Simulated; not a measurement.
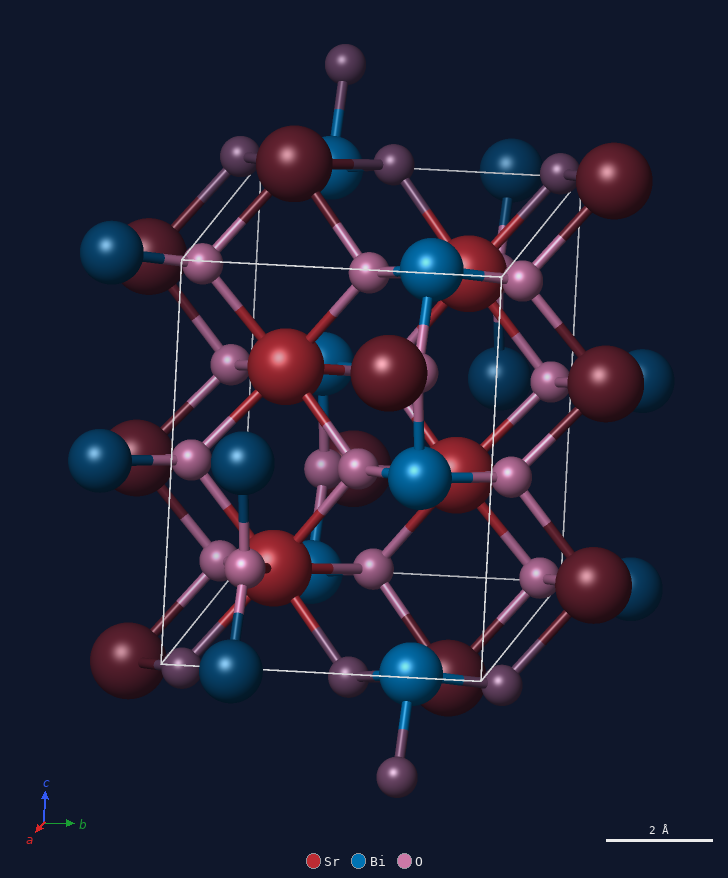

This ball-and-stick model is shown slightly off an axis. One conventional unit cell is framed, with atoms on its boundary repeated. Periodic images bonded to atoms of the box are shown as well, in fainter colours.

Cell dimensions are a = 7.433 Å, b = 6.186 Å, c = 7.666 Å, α = 90.00°, β = 104.49°, γ = 90.00°.

Contacts drawn as bonds: Bi–O up to 2.58 Å, O–Sr up to 3.20 Å (cut-off distances).

The composition is Sr$_{2}$Bi$_{2}$O$_{5}$.

### What space-group symmetry does the structure have?

P2_1/m (No. 11).

### To which atoms is each Bi bonded?

Three O in a trigonal pyramidal arrangement at about 2.0 to 2.1 Å.

### What kind of network do the bonds form?

With all bonds counted the structure is a three-dimensional framework. Leaving out the bonds to Sr, what remains is separate Bi2O5 groups.

The initial geometry was a structure listed in the Materials Project. Relaxation method: DFT, r2SCAN, plane waves, PAW.

Run time: the r2SCAN relaxation behind this (18 atoms in its input) took 30 s of wall time on one NVIDIA H100 GPU, with 2 threads of AMD EPYC 7R13 (Zen 3). The host was shared, so the time is rough. The program was a development build.
